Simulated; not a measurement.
# Geometry relaxation of CdCO3 (part 2 of 2)

CdCO3 (10 atoms in the cell); DFT PBEsol, scalar-relativistic, plane waves, PAW, no spin polarisation; cutoff 420 eV, 6×6×6 k-mesh, Gaussian smearing of 0.02 eV. The structure derives from an entry of the Crystallography Open Database.

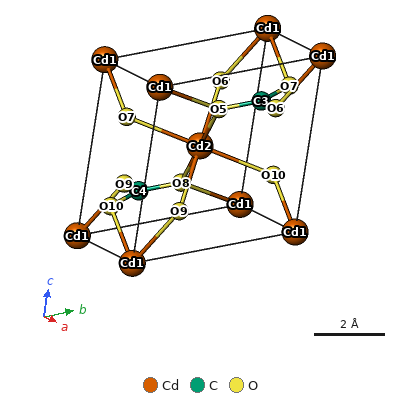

The geometry at step 3 of the log (ball-and-stick view of the reduced cell, seen slightly off an axis; atoms are numbered from 1 in the order of the input).

### Output, continued
```
  k-point 0: bands = ["-92.8436", "-92.8435", "-53.9890", "-53.9890", "-53.9884", "-53.9884", "-53.9556", "-53.9546", "-15.0487", "-14.7486", "-11.7875", "-11.7875", "-11.6318", "-11.6318", "-1.7562", "-1.3110", "-0.7398", "-0.7398", "-0.4089", "0.3210", "0.3210", "0.4084", "0.4084", "0.9239", "0.9239", "1.1112", "1.1112", "1.1323", "1.4393", "1.8627", "2.9925", "2.9925", "4.6016", "4.6016", "5.1194", "5.3082", "5.3082", "5.9002", "5.9259", "5.9259", "6.3035", "6.3035", "10.0315", "11.4649", "12.1790", "15.0091", "15.7713", "16.8878", "16.8878", "17.4241", "17.4241", "18.1326"]
  k-point 1: bands = ["-92.8436", "-92.8435", "-53.9889", "-53.9889", "-53.9885", "-53.9885", "-53.9556", "-53.9546", "-15.0123", "-14.7581", "-11.7904", "-11.7828", "-11.6798", "-11.6529", "-1.6192", "-1.4568", "-0.6278", "-0.5837", "-0.2751", "0.1858", "0.2378", "0.3499", "0.5873", "0.9027", "0.9739", "1.1156", "1.1359", "1.2016", "1.4738", "1.8845", "2.8768", "2.9193", "4.2820", "4.3142", "5.1385", "5.1877", "5.5079", "5.6536", "5.9062", "5.9106", "6.1844", "6.5621", "10.5114", "11.5228", "12.3294", "15.0835", "15.4581", "16.2332", "16.9038", "17.0551", "17.3999", "18.2753"]
  k-point 2: bands = ["-92.8435", "-92.8435", "-53.9888", "-53.9888", "-53.9886", "-53.9886", "-53.9554", "-53.9548", "-14.9270", "-14.7869", "-11.8044", "-11.7745", "-11.7636", "-11.7002", "-1.5313", "-1.4354", "-0.4459", "-0.3551", "-0.1198", "0.0014", "0.3101", "0.4683", "0.8228", "0.8699", "0.9096", "1.0826", "1.2580", "1.3168", "1.6154", "1.8769", "2.5048", "2.6317", "3.8342", "3.8968", "4.7845", "4.9858", "5.2956", "5.7533", "5.8720", "5.9412", "6.3953", "6.8731", "11.5316", "11.7469", "12.4910", "14.0200", "15.6218", "16.0214", "16.3850", "16.7998", "17.2454", "17.4533"]
  k-point 31: bands = ["-92.8435", "-92.8435", "-53.9887", "-53.9887", "-53.9887", "-53.9887", "-53.9551", "-53.9551", "-14.9010", "-14.9010", "-11.7107", "-11.7107", "-11.7107", "-11.7107", "-1.6633", "-1.6633", "-0.4252", "-0.4252", "-0.4252", "-0.4252", "0.5052", "0.5052", "0.7978", "0.7978", "0.7978", "0.7978", "1.6194", "1.6194", "2.0011", "2.0011", "2.0011", "2.0011", "5.4826", "5.4826", "5.4826", "5.4826", "5.5199", "5.5199", "5.6808", "5.6808", "5.6808", "5.6808", "10.6953", "10.6953", "13.2291", "13.2291", "17.0470", "17.0470", "17.0692", "17.0692", "17.0692", "17.0692"]
--- Relaxed structure (4 steps of the walk, 4 accepted, 1 SCFs on fresh bases) ---
  F+E_penalty+E_count = -20225.32349116 eV   max|allowed force component| = 2.236e-4 eV/Å   (the final SCF, on the basis selected at the relaxed cell)
  cell:  # Å, volume = 114.1158 Å³
    - [2.471062835134753, 1.4266687930660804, 5.394952524432406]
    - [-2.471062835134753, 1.4266687930660804, 5.394952524432406]
    - [-4.091880800361195e-35, -2.8533375860825076, 5.394952524445536]
  atoms:
    - { symbol: Cd, position: [1.2386238357446214e-20, -6.343374003553172e-21, -6.042864353804991e-21] }
    - { symbol: Cd, position: [0.49999999999999994, 0.49999999999999994, 0.4999999999999999] }
    - { symbol: C, position: [0.24999999999999997, 0.24999999999999997, 0.24999999999999994] }
    - { symbol: C, position: [0.75, 0.75, 0.7500000000000001] }
    - { symbol: O, position: [0.5110450693431804, 0.9889549306568197, 0.25000000000000006] }
    - { symbol: O, position: [0.2500000000000001, 0.5110450693431805, 0.9889549306568197] }
    - { symbol: O, position: [0.9889549306568196, 0.25, 0.5110450693431803] }
    - { symbol: O, position: [0.4889549306568195, 0.01104506934318028, 0.75] }
    - { symbol: O, position: [0.75, 0.48895493065681955, 0.011045069343180502] }
    - { symbol: O, position: [0.011045069343180447, 0.75, 0.4889549306568196] }
```

### Trajectory as extended XYZ (Å, eV, eV/Å), 5 frames, from step=1 to step=5
```
10
Lattice="2.4602 1.4204 5.4327 -2.4602 1.4204 5.4327 0.0000 -2.8408 5.4327" Properties=species:S:1:pos:R:3:forces:R:3 step=1 energy=-20225.31895 pressure_GPa=1.14
Cd    0.0000    0.0000    0.0000    0.0000   0.0000   0.0000
Cd    0.0000    0.0000    8.1490    0.0000   0.0000   0.0000
C     0.0000    0.0000    4.0745    0.0000   0.0000   0.0000
C     0.0000    0.0000   12.2235    0.0000   0.0000   0.0000
O    -1.1740    1.4204    9.5072    0.2401   0.0000   0.0000
O    -0.6431   -1.7269    9.5072   -0.1201   0.2080   0.0000
O     1.8171    0.3065    9.5072   -0.1201  -0.2080   0.0000
O     1.1740   -1.4204    6.7908   -0.2401   0.0000   0.0000
O     0.6431    1.7269    6.7908    0.1201  -0.2080   0.0000
O    -1.8171   -0.3065    6.7908    0.1201   0.2080   0.0000
10
Lattice="2.4711 1.4267 5.3932 -2.4711 1.4267 5.3932 0.0000 -2.8533 5.3932" Properties=species:S:1:pos:R:3:forces:R:3 step=2 energy=-20225.32297 pressure_GPa=0.23
Cd    0.0000    0.0000    0.0000    0.0000   0.0000   0.0000
Cd    0.0000    0.0000    8.0898    0.0000   0.0000   0.0000
C     0.0000    0.0000    4.0449    0.0000   0.0000   0.0000
C     0.0000    0.0000   12.1346    0.0000   0.0000   0.0000
O    -1.1820    1.4267    9.4381    0.0733   0.0000   0.0000
O    -0.6445   -1.7370    9.4381   -0.0367   0.0635   0.0000
O     1.8265    0.3103    9.4381   -0.0367  -0.0635   0.0000
O     1.1820   -1.4267    6.7415   -0.0733   0.0000   0.0000
O     0.6445    1.7370    6.7415    0.0367  -0.0635   0.0000
O    -1.8265   -0.3103    6.7415    0.0367   0.0635   0.0000
10
Lattice="2.4712 1.4267 5.3942 -2.4712 1.4267 5.3942 0.0000 -2.8534 5.3942" Properties=species:S:1:pos:R:3:forces:R:3 step=3 energy=-20225.32306 pressure_GPa=0.02
Cd    0.0000    0.0000    0.0000    0.0000   0.0000   0.0000
Cd    0.0000    0.0000    8.0913    0.0000   0.0000   0.0000
C     0.0000    0.0000    4.0456    0.0000   0.0000   0.0000
C     0.0000    0.0000   12.1369    0.0000   0.0000   0.0000
O    -1.1811    1.4267    9.4398    0.0052   0.0000   0.0000
O    -0.6450   -1.7362    9.4398   -0.0026   0.0045   0.0000
O     1.8261    0.3095    9.4398   -0.0026  -0.0045   0.0000
O     1.1811   -1.4267    6.7427   -0.0052   0.0000   0.0000
O     0.6450    1.7362    6.7427    0.0026  -0.0045   0.0000
O    -1.8261   -0.3095    6.7427    0.0026   0.0045   0.0000
10
Lattice="2.4711 1.4267 5.3950 -2.4711 1.4267 5.3950 0.0000 -2.8533 5.3950" Properties=species:S:1:pos:R:3:forces:R:3 step=4 energy=-20225.32302 pressure_GPa=-0.00
Cd    0.0000    0.0000    0.0000    0.0000   0.0000   0.0000
Cd    0.0000    0.0000    8.0924    0.0000   0.0000   0.0000
C     0.0000    0.0000    4.0462    0.0000   0.0000   0.0000
C     0.0000    0.0000   12.1386    0.0000   0.0000   0.0000
O    -1.1809    1.4267    9.4412    0.0002   0.0000   0.0000
O    -0.6451   -1.7361    9.4412   -0.0001   0.0001   0.0000
O     1.8260    0.3094    9.4412   -0.0001  -0.0001   0.0000
O     1.1809   -1.4267    6.7437   -0.0002   0.0000   0.0000
O     0.6451    1.7361    6.7437    0.0001  -0.0001   0.0000
O    -1.8260   -0.3094    6.7437    0.0001   0.0001   0.0000
10
Lattice="2.4711 1.4267 5.3950 -2.4711 1.4267 5.3950 0.0000 -2.8533 5.3950" Properties=species:S:1:pos:R:3:forces:R:3 step=5 energy=-20225.32349 pressure_GPa=0.01
Cd    0.0000    0.0000    0.0000    0.0000   0.0000   0.0000
Cd    0.0000    0.0000    8.0924    0.0000   0.0000   0.0000
C     0.0000    0.0000    4.0462    0.0000   0.0000   0.0000
C     0.0000    0.0000   12.1386    0.0000   0.0000   0.0000
O    -1.1809    1.4267    9.4412   -0.0002   0.0000   0.0000
O    -0.6451   -1.7361    9.4412    0.0001  -0.0002   0.0000
O     1.8260    0.3094    9.4412    0.0001   0.0002   0.0000
O     1.1809   -1.4267    6.7437    0.0002   0.0000   0.0000
O     0.6451    1.7361    6.7437   -0.0001   0.0002   0.0000
O    -1.8260   -0.3094    6.7437   -0.0001  -0.0002   0.0000
```

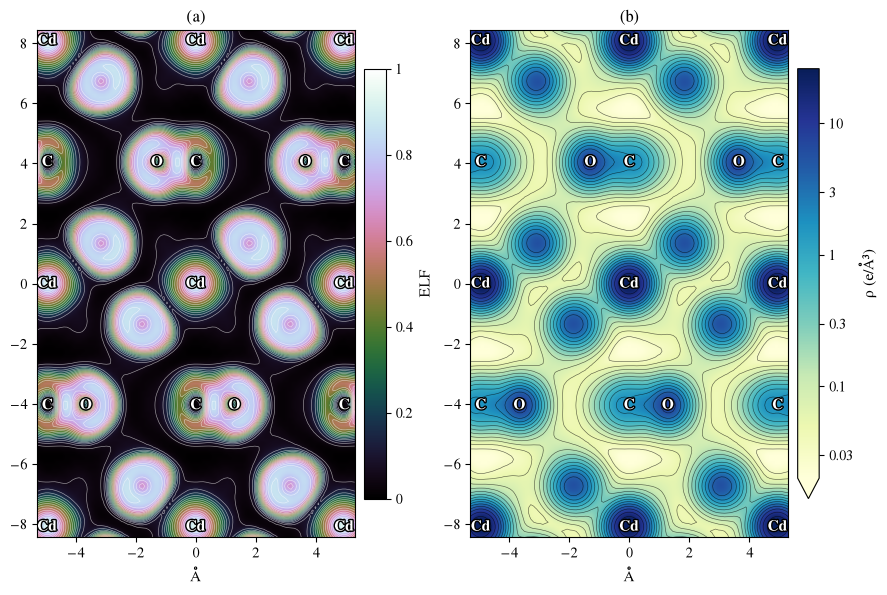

(a) ELF; (b) valence pseudo-density on the (100) plane of the conventional cell. Atoms in the plane: Cd, C and O. C–O (1.29 Å): ρ at the midpoint is about 2.8 e/Å³; the ELF peaks at about 0.85 between the atoms (inside overlapping PAW spheres, so only a guide), which marks a polar covalent bond. Away from the nuclei the density in this plane falls to 0.02 e/Å³ at its lowest. The strong features right at Cd lie inside the PAW spheres (semicore, d or f shells) and say nothing about bonding. In a PAW calculation such maps are meaningful between the atoms, not at the nuclei.

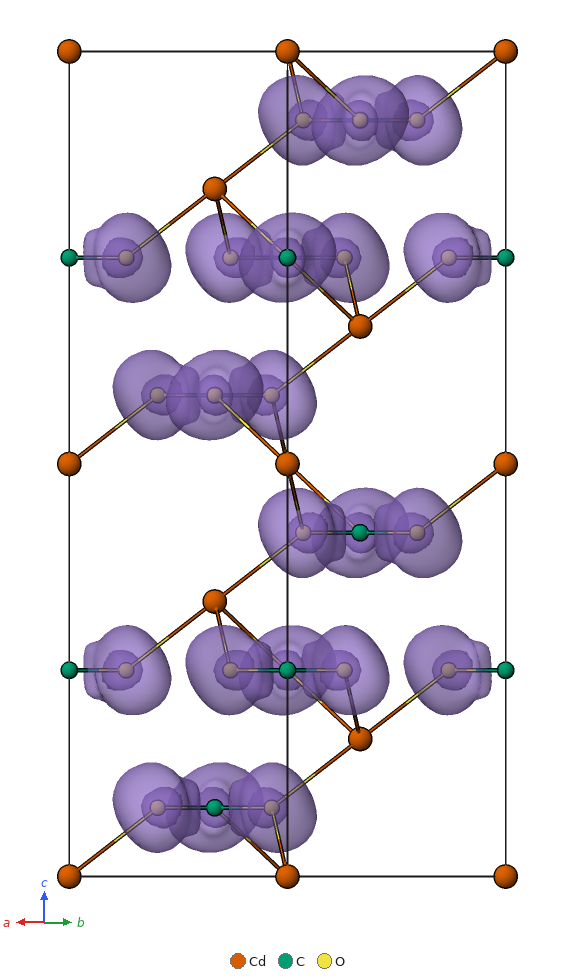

Isosurface of the electron localisation function at 0.7 (purple), seen along [110]. Only the valence region is drawn (cores and ρ < 0.01 e/Å³ removed). Sticks mark near contacts. The outline is the cell set on symmetry axes. Along the contacts the grid gives the following. C–O (1.29 Å): the ELF peaks at about 0.85 between the atoms (inside overlapping PAW spheres, so only a guide), which marks a shared but strongly polarised pair. Cd–O (2.29 Å): the ELF peaks at about 0.85 in the valence shell of O, 0.6 Å from its nucleus, and drops to about 0.10 between the two atoms.

This output came from the following input.

### The input
```yaml
crystal:
  lattice:
    - [2.4602, 1.4203971323, 5.4326666667]
    - [-2.4602, 1.4203971323, 5.4326666667]
    - [0.0, -2.8407942645, 5.4326666667]
  atoms:
    - { symbol: Cd, position: [0.0, 0.0, 0.0] }
    - { symbol: Cd, position: [0.5, 0.5, 0.5] }
    - { symbol: C, position: [0.25, 0.25, 0.25] }
    - { symbol: C, position: [0.75, 0.75, 0.75] }
    - { symbol: O, position: [0.5114, 0.9886, 0.25] }
    - { symbol: O, position: [0.25, 0.5114, 0.9886] }
    - { symbol: O, position: [0.9886, 0.25, 0.5114] }
    - { symbol: O, position: [0.4886, 0.0114, 0.75] }
    - { symbol: O, position: [0.75, 0.4886, 0.0114] }
    - { symbol: O, position: [0.0114, 0.75, 0.4886] }
basis:
  ecutwfc: 420
kpoints:
  mp_grid: { grid: [6, 6, 6] }
hamiltonian:
  xc: pbesol
scf:
  occupations: { method: gaussian, width: 0.02 }
output:
  forces: true
  stress: true
  eigenvalues: true
  write_density: true
  write_potential: true
  elf: true
  volumetric_format: npy
relax:
  adjacent_minimum: "off"
  f_tol: 0.005
  max_steps: 80
  cell: { stress_tol: 0.05 }
```

Launched with:
```bash
dft run input.yaml --threads 2 --pin off --max-ram 5120MiB --backend cpu --events-out ev --progress --plain --runs-dir out
```

### Key numbers

```csv
quantity,value
outcome,converged
space group (tolerance 0.01 Å),R-3c (167)
electrons treated,84
free energy,−20225.3235 eV
Fermi energy,8.630 eV
gap on the k-point mesh,2.80 eV
pressure,0.01 GPa
final volume,114.12 Å³
largest force (length of the vector) at the end,under 0.001 eV/Å
final cell,"a = 6.103 Å, b = 6.103 Å, c = 6.103 Å, α = 47.77°, β = 47.77°, γ = 47.77°"
hardware,"2 threads of Intel Xeon @ 2.50GHz (Skylake/Cascade Lake), 189 GiB of memory available, shared host"
wall time,88 s (CPU time 1.9 min)
peak memory,0.55 GiB
```
